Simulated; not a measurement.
**Two runs on GeSi**

System: GeSi (F-43m, 2 atoms in the cell).
Method of the first run: DFT LDA, scalar-relativistic, plane waves, PAW, no spin polarisation.

The structure derives from a Materials Project entry. Text and figures count atoms from 1; the logs count them from 0 in places.

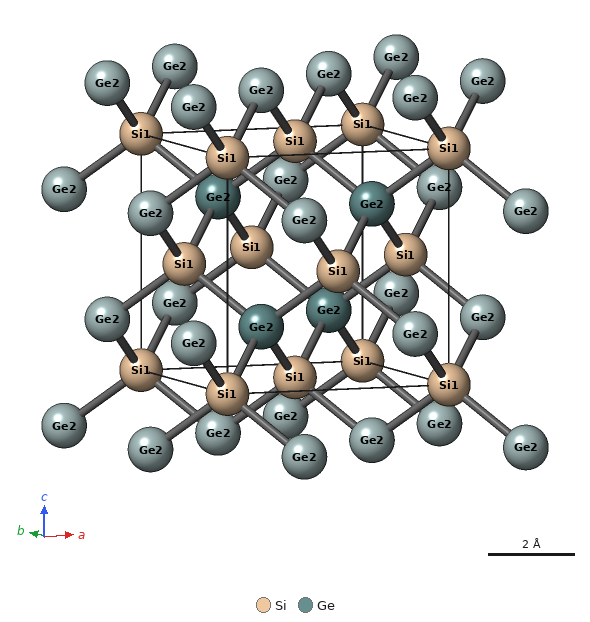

Fig. 1: The structure as given in the input (ball-and-stick view of the cell 4 times as large as that of the calculation, set on its symmetry axes, seen slightly off an axis; neighbours outside the cell are drawn fainter; atoms are numbered from 1 in the order of the input). Near neighbours in the crystal (not all of them lie inside the picture): Si has 4 Ge at 2.40 Å; Ge has 4 Si at 2.40 Å.

### The input, the first run
```yaml
crystal:
  lattice:
    - [0.0, 2.77146216, 2.77146216]
    - [2.77146216, 0.0, 2.77146216]
    - [2.77146216, 2.77146216, 0.0]
  atoms:
    - { symbol: Si, position: [0.0, 0.0, 0.0] }
    - { symbol: Ge, position: [0.75, 0.75, 0.75] }
basis:
  ecutwfc: 420
kpoints:
  mp_grid: { grid: [10, 10, 10] }
hamiltonian:
  xc: lda
scf:
  occupations: { method: gaussian, width: 0.05 }
output:
  forces: true
  stress: true
  eigenvalues: true
```

Hardware: 1 thread of an Arm (aarch64) CPU, shared host.

### Output, shortened to warnings, some set-up lines, iterations and results (the first run)
```
Basis set: ecut = 420 eV, 869 PW (Γ)
Symmetry: 24 space group operations
k-points: 47 of 1000 (time reversal used)
Initial density: superposition of atomic densities (neutral atoms: chi_scale 0, normalization atom), corrected by the library's trained network
[...]
SCF iter   1: F=—  HF=-4824.339096 eV  |F-HF|=—  |Δ(HF+E_count)|=         —  Δρ=4.94e-3  dr2=6.03e-3  ethr=1.77e-3  ⟨swp⟩=5.7  Hψ=3775  notcnv=0
SCF iter   2: F=—  HF=-4824.337258 eV  |F-HF|=—  |Δ(HF+E_count)|=   1.84e-3  Δρ=2.42e-3  dr2=1.03e-3  ethr=3.35e-5  ⟨swp⟩=1.6  Hψ=1035  notcnv=0
SCF iter   3: F=—  HF=-4824.337167 eV  |F-HF|=—  |Δ(HF+E_count)|=   9.02e-5  Δρ=6.10e-4  dr2=1.95e-4  ethr=5.70e-6  ⟨swp⟩=2.6  Hψ=994  notcnv=0
SCF iter   4: F=—  HF=-4824.337027 eV  |F-HF|=—  |Δ(HF+E_count)|=   1.40e-4  Δρ=1.24e-4  dr2=4.73e-6  ethr=1.08e-6  ⟨swp⟩=2.0  Hψ=1032  notcnv=0
SCF iter   5: F=—  HF=-4824.337023 eV  |F-HF|=—  |Δ(HF+E_count)|=   4.57e-6  Δρ=5.28e-5  dr2=4.98e-7  ethr=2.63e-8  ⟨swp⟩=2.8  Hψ=1015  notcnv=0
SCF iter   6: F=-4824.337022 eV  HF=-4824.337022 eV  |F-HF|=1.79e-8  |Δ(HF+E_count)|=   6.04e-7  Δρ=9.53e-6  dr2=1.68e-8  ethr=5.56e-10  ⟨swp⟩=5.1  Hψ=2948  notcnv=0
SCF 1 converged in 6 iterations: F = -4824.337022 eV  dr2 = 1.68e-8
SCF converged after 6 iterations
Free energy (F): -4824.337022 eV
Harris-Foulkes:  -4824.337022 eV  (|F-HF|=1.79e-8)
Internal energy: -4824.337022 eV  (E = F + TS)
E sigma→0 (E₀):  -4824.337022 eV
Fermi energy:    7.483258 eV
--- Per-component energies (eV) ---
  E_band       = -157.105922
  E_kinetic    = 152.363845
  E_local      = -2655.781741  (includes V_loc(G=0)·N_el)
  E_nonlocal   = 448.983103
  E_hartree    = 1165.267270
  E_xc         = -130.075390
  E_vxc        = -112.363845  (∫ρ·V_xc dr)
  E_paw        = -2427.882481  (= ΣΔE_a)
  E_vpaw       = -320.848484  (= ΣTr[D̂ρ^β])
  E_aug_tail   = 0.000260  (compensation charges beyond the density's cutoff)
  E_ewald      = -1379.204546
  E_core_change = 1.992657  (= ΣΔE_core)
  E_smearing   = -0.000000  (= −TS)
  E_closure    = -0.000000  (closes the sum)
  Σ components = -4824.337022   (vs F -4824.337022, Δ=0.00e0)
--- Forces (eV/Å), atoms counted from 1 ---
  atom   1  Si    -0.00000000     0.00000000    -0.00000000
  atom   2  Ge     0.00000000    -0.00000000    -0.00000000
  max |Σ_I F_I| component: 1.30e-16 eV/Å
--- Stress (GPa, compression-positive) ---
       -1.979587       0.000000       0.000000
        0.000000      -1.979587       0.000000
       -0.000000       0.000000      -1.979587
  P = ⅓ Tr σ = -1.9796 GPa (-19.796 kbar)
```

For the second run the input was changed thus:
```diff
-  mp_grid: { grid: [10, 10, 10] }
+  mp_grid: { grid: [12, 12, 12] }
```

Predict how the results change.

The free energy of the second run is 0.6 meV per atom lower, which measures how much it depends on this numerical setting. The number of SCF iterations is the same. The irreducible k-points go from 47 to 72.

### Output, shortened to warnings, some set-up lines, iterations and results (the second run)
```
Basis set: ecut = 420 eV, 869 PW (Γ)
Symmetry: 24 space group operations
k-points: 72 of 1728 (time reversal used)
Initial density: superposition of atomic densities (neutral atoms: chi_scale 0, normalization atom), corrected by the library's trained network
[...]
SCF iter   1: F=—  HF=-4824.340237 eV  |F-HF|=—  |Δ(HF+E_count)|=         —  Δρ=4.97e-3  dr2=6.07e-3  ethr=1.77e-3  ⟨swp⟩=5.6  Hψ=5782  notcnv=0
SCF iter   2: F=—  HF=-4824.338405 eV  |F-HF|=—  |Δ(HF+E_count)|=   1.83e-3  Δρ=2.42e-3  dr2=1.04e-3  ethr=3.37e-5  ⟨swp⟩=1.5  Hψ=1575  notcnv=0
SCF iter   3: F=—  HF=-4824.338313 eV  |F-HF|=—  |Δ(HF+E_count)|=   9.24e-5  Δρ=6.03e-4  dr2=1.91e-4  ethr=5.76e-6  ⟨swp⟩=2.4  Hψ=1462  notcnv=0
SCF iter   4: F=—  HF=-4824.338175 eV  |F-HF|=—  |Δ(HF+E_count)|=   1.37e-4  Δρ=1.22e-4  dr2=4.54e-6  ethr=1.06e-6  ⟨swp⟩=2.0  Hψ=1582  notcnv=0
SCF iter   5: F=—  HF=-4824.338174 eV  |F-HF|=—  |Δ(HF+E_count)|=   6.30e-7  Δρ=4.95e-5  dr2=4.39e-7  ethr=2.52e-8  ⟨swp⟩=2.9  Hψ=1569  notcnv=0
SCF iter   6: F=-4824.338174 eV  HF=-4824.338174 eV  |F-HF|=9.14e-9  |Δ(HF+E_count)|=   5.31e-7  Δρ=8.14e-6  dr2=1.27e-8  ethr=5.56e-10  ⟨swp⟩=5.1  Hψ=4500  notcnv=0
SCF 1 converged in 6 iterations: F = -4824.338174 eV  dr2 = 1.27e-8
SCF converged after 6 iterations
Free energy (F): -4824.338174 eV
Harris-Foulkes:  -4824.338174 eV  (|F-HF|=9.14e-9)
Internal energy: -4824.338174 eV  (E = F + TS)
E sigma→0 (E₀):  -4824.338174 eV
Fermi energy:    7.479007 eV
--- Per-component energies (eV) ---
  E_band       = -157.115473
  E_kinetic    = 152.359156
  E_local      = -2655.767694  (includes V_loc(G=0)·N_el)
  E_nonlocal   = 448.978692
  E_hartree    = 1165.252897
  E_xc         = -130.076982
  E_vxc        = -112.365220  (∫ρ·V_xc dr)
  E_paw        = -2427.872615  (= ΣΔE_a)
  E_vpaw       = -320.831655  (= ΣTr[D̂ρ^β])
  E_aug_tail   = 0.000260  (compensation charges beyond the density's cutoff)
  E_ewald      = -1379.204546
  E_core_change = 1.992657  (= ΣΔE_core)
  E_smearing   = -0.000000  (= −TS)
  E_closure    = -0.000000  (closes the sum)
  Σ components = -4824.338174   (vs F -4824.338174, Δ=0.00e0)
--- Forces (eV/Å), atoms counted from 1 ---
  atom   1  Si    -0.00000000     0.00000000     0.00000000
  atom   2  Ge     0.00000000    -0.00000000    -0.00000000
  max |Σ_I F_I| component: 1.67e-16 eV/Å
--- Stress (GPa, compression-positive) ---
       -1.969659       0.000000      -0.000000
        0.000000      -1.969659       0.000000
       -0.000000       0.000000      -1.969659
  P = ⅓ Tr σ = -1.9697 GPa (-19.697 kbar)
```

### The two runs side by side

| quantity | the first run | the second run |
| --- | --- | --- |
| outcome | converged | converged |
| free energy per atom (eV) | −2412.1685 | −2412.1691 |
| gap on the mesh (eV) | 0.48 | 0.47 |
| pressure (GPa) | −1.98 | −1.97 |
| largest force (eV/Å) | 0.000 | 0.000 |
| SCF iterations | 6 | 6 |
| irreducible k-points | 47 | 72 |
| plane waves at Γ | 869 | 869 |
| wall time (shared host) | 4.4 s | 6.5 s |
